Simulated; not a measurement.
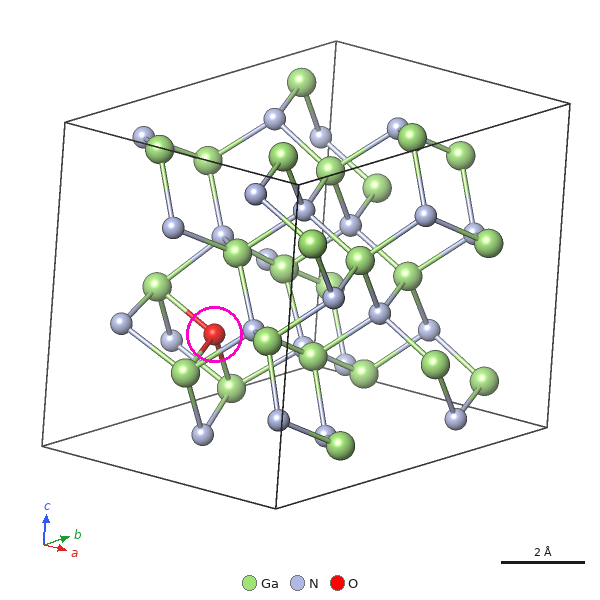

Ball-and-stick representation of a periodic structure, projected from a general direction. The edges of the supercell are marked. The host is GaN, in a cell of 48 sites, and the cell carries a charge of -1. A ring marks the defect's site.

> Which defect is modelled here, and what are its neighbours?

An interstitial oxygen atom. It is bonded to three Ga in a trigonal pyramidal arrangement at about 1.9 Å.

Calculation details: DFT PBE, scalar-relativistic, plane waves, PAW; an energy cutoff of 420 eV, 2×2×2 k-points, Gaussian smearing of 0.01 eV, collinear spins.

> Does a spin moment come with the defect?

Yes, a net moment of 1.0 μB per cell in this solution.

The atoms were relaxed in the host's cell with DFT PBE, scalar-relativistic, plane waves, PAW.

The PBE relaxation behind this (49 atoms in its input) took 3.9 min of wall time on 4 threads (processor not recorded). Command: `dft run input.yaml --threads 4 --pin off --max-ram 6144MiB --backend cpu --events-out ev --progress --plain --runs-dir out`. The program was a development build.
